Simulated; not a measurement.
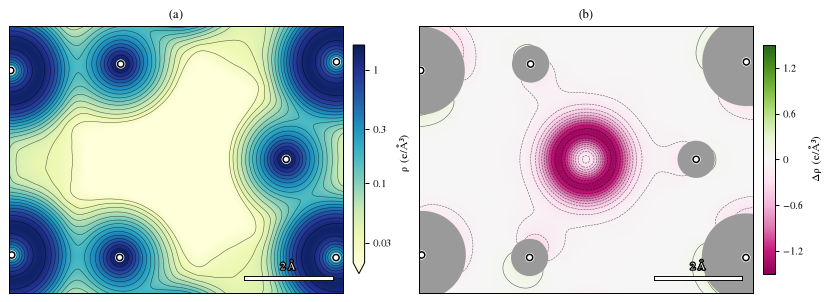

A point defect in BaH2, in a 48-site supercell (relaxed): (a) valence pseudo-density and (b) its difference from the perfect crystal, on a plane through the defect site (centre) and two of its neighbours; periodic copies of the defect may show near the edges. Circles mark nuclei; grey discs cover the cores in (b).

Host space group P6_3/mmc; k mesh 2×1×1, Gaussian smearing of 0.05 eV; spin-polarised. The host cell comes from a database of computed structures, not from a measurement. Periodic copies of the defect are only 8.9 Å apart, so its states may overlap. The defect started at one place with small seeded moments; other sites and spin states weren't tried.

Method: DFT PBE, scalar-relativistic, plane waves, PAW.

> Which defect is it: a hydrogen vacancy, a barium vacancy or interstitial Li?

A barium vacancy: the site holds no atom, and the density that its bonds or shells gave is missing. Counted by group (filled d shells left out), the cell holds 2 valence electrons fewer than the perfect one, and no moment.

Run times: 3 timed runs behind this (inputs of 47 to 48 atoms) took 7.3 s to 2.1 min of wall time each, on 4 threads of Arm Neoverse N1. Launch command: `dft run input.yaml --threads 4 --pin off --max-ram 10240MiB --backend cpu --events-out ev --progress --plain --runs-dir out`. The machines were shared, so the times are rough. The program was a development build.
